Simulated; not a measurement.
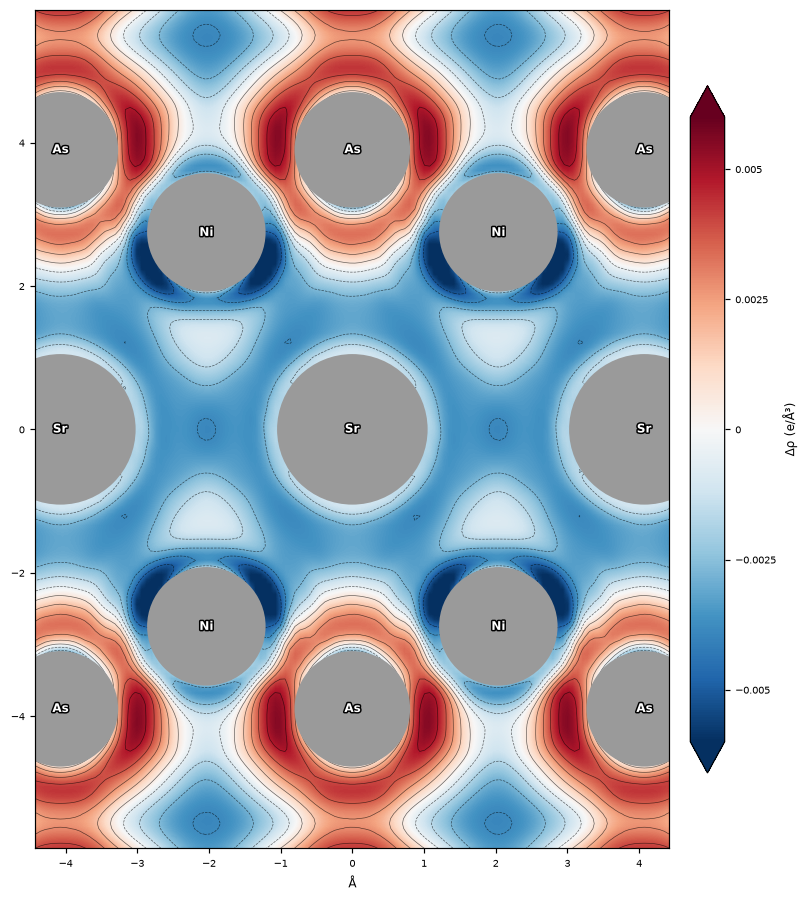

SrNi₂As₂: difference of two self-consistent densities at the same geometry, ρ(r2SCAN) − ρ(PBE), on the (010) plane of the conventional cell. Grey discs cover the cores, where the PAW densities can't be compared. Cores are masked to 1.0 Å (Sr), 0.8 Å (Ni) and 0.8 Å (As).

Space group I4/mmm; not relaxed (largest force 0.4 eV/Å); computed without spin polarisation. The cell comes from a database of computed structures, not from a measurement.

Both runs: unnamed code, scalar-relativistic, plane waves and PAW, same cutoff, k-points and PAW files (made with PBE).

> How does the change of level move the electrons?

Against PBE, and outside the masked cores, the largest gain, 0.005 e/Å³, lies 1.1 Å from an arsenic nucleus and 1.8 Å from a nickel one, and the largest loss, 0.007 e/Å³, lies 1.0 Å from a nickel nucleus. Bader charges are Sr +1.36, Ni −0.05 and As −0.63 e with PBE and Sr +1.42, Ni 0.00 and As −0.71 e with r2SCAN. At this volume the pressure is 2 GPa with PBE and 0 GPa with r2SCAN.

Run times: 95 s (r2SCAN) and 70 s (base cell), on 2 threads of Arm Neoverse N1, with other jobs on the host.
